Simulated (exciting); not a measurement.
# A series of single points on IrPt

System: IrPt (2 atoms in the cell).
Method: Kohn-Sham DFT of a periodic cell, PBEsol, all-electron LAPW+lo, shipped species files, no spin polarisation (exciting sodium).

The 7 runs differ only in the geometry, by an even scaling of the cell at fixed fractional positions. The structure derives from a Materials Project entry.

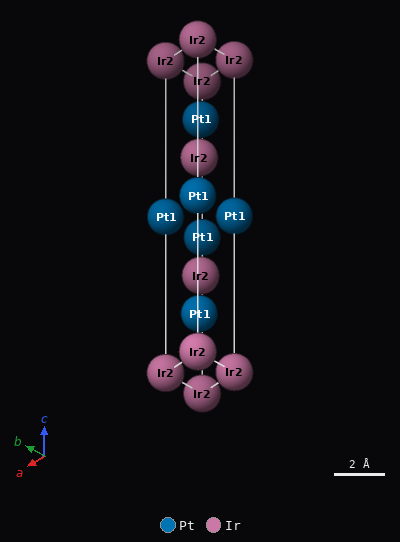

Figure 1. The structure of run 4 (spheres-only view of the cell 3 times as large as that of the calculation, set on its symmetry axes, seen at an oblique angle; atoms are numbered from 1 in the order of the input).

**Input of run 4**
```
<input>
  <title>IrPt</title>
  <structure speciespath="./" tshift="false">
    <crystal scale="1">
      <basevect>2.631301713322 1.519182752462 8.503194827724</basevect>
      <basevect>-2.631301713322 1.519182752462 8.503194827724</basevect>
      <basevect>0.000000000000 -3.038365505114 8.503194827724</basevect>
    </crystal>
    <species speciesfile="Pt.xml" rmt="2.3">
      <atom coord="0.500000000000 0.500000000000 0.500000000000"/>
    </species>
    <species speciesfile="Ir.xml" rmt="2.3">
      <atom coord="0.000000000000 0.000000000000 0.000000000000"/>
    </species>
  </structure>
  <groundstate do="fromscratch" ngridk="11 11 11" rgkmax="9" gmaxvr="14" lmaxapw="10" lmaxmat="10" lmaxvr="8" xctype="GGA_PBE_SOL" stype="Fermi Dirac" swidth="0.00183747" nempty="18" ValenceRelativity="iora*" epsengy="1e-05" epspot="1e-05" maxscl="60" tforce="true" outputlevel="normal"/>
</input>
```

Command:
```bash
OMP_NUM_THREADS=1 exciting_smp
```

Run 6 has the same physical settings and fractional positions; its lattice vectors (Å) are:
```
   1.410748    0.814496    4.558910
  -1.410748    0.814496    4.558910
   0.000000   -1.628992    4.558910
```

**Results, with one run withheld**

| run | volume per atom (Å³) | free energy per atom, from the lowest run given (meV) |
| --- | --- | --- |
| 1 | 14.204 | 7.04 |
| 2 | 14.506 | 0.00 |
| 3 | 14.809 | 1.29 |
| 4 | 15.111 | 18.18 |
| 5 | 15.413 | 46.30 |
| 6 | 15.715 | ? |
| 7 | 16.017 | 124.69 |

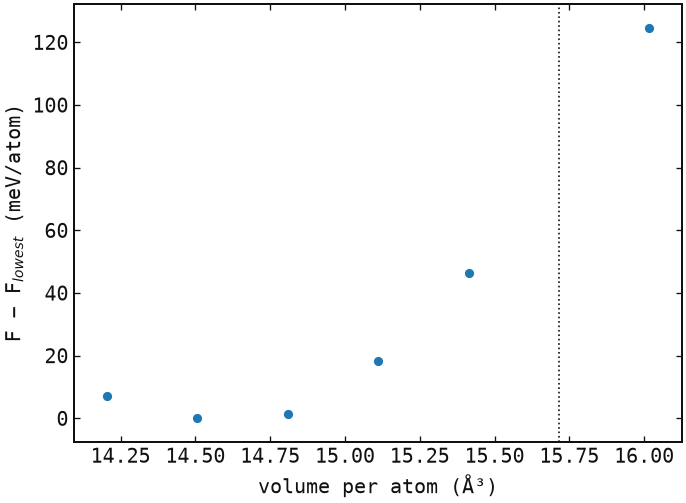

Figure 2. Free energy per atom of the runs given; the dotted line marks run 6.

Fit the runs given and predict run 6.

A cubic polynomial in V^(−2/3) (the Birch–Murnaghan form), fitted to the 6 runs given, misses them by at most 1.67 meV per atom. With x = V^(−2/3) − 0.16448 Å⁻², it reads F = 11.028 − 7849.9 x + 1.1825e+06 x² + 4.2929e+06 x³ (meV per atom). At run 6 it gives 81.08 meV per atom, and the run itself gives 79.78. The fit has its minimum at 14.556 Å³ per atom, where V d²F/dV² gives 337 GPa. Cell shape and fractional positions are held, so this is the stiffness under even scaling; the relaxed bulk modulus wasn't computed.

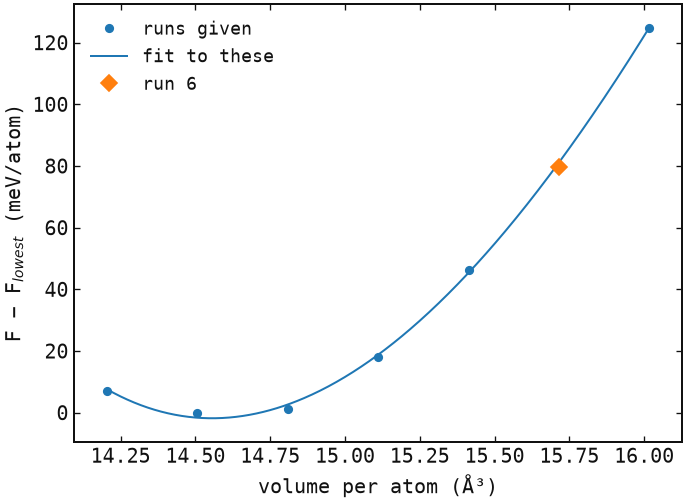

Figure 3. The fit and the withheld run.

**Some lines of the output (run 6)**
```
[...]
 DOS at Fermi energy (states/Ha/cell)       :       100.47154932
 Absolute change in total energy   (target) :  0.120921E-03  ( 0.100000E-04)
 Total energy                               :    -36294.66048749
 DOS at Fermi energy (states/Ha/cell)       :       100.47153764
 Absolute change in total energy   (target) :  0.148251E-04  ( 0.100000E-04)
 Total energy                               :    -36294.66049425
 DOS at Fermi energy (states/Ha/cell)       :       100.47157006
 Absolute change in total energy   (target) :  0.676443E-05  ( 0.100000E-04)
 Total energy                               :    -36294.66049226
 DOS at Fermi energy (states/Ha/cell)       :       100.47154691
 Absolute change in total energy   (target) :  0.198997E-05  ( 0.100000E-04)
 Total energy                               :    -36294.66049627
 Fermi energy                               :         0.47219296
 DOS at Fermi energy (states/Ha/cell)       :       100.47154126
```

Notes: Spin–orbit coupling is left out, which matters for Ir and Pt.

Wall time of the runs with 2 atoms in the input: PBEsol equation of state (6 runs), 2.7 to 5.2 min each; PBEsol single point, 3.5 min. They ran on one thread of Intel Xeon 6975P-C (Granite Rapids). Each time covers all that its run computed. The hosts were shared, so the times are rough.
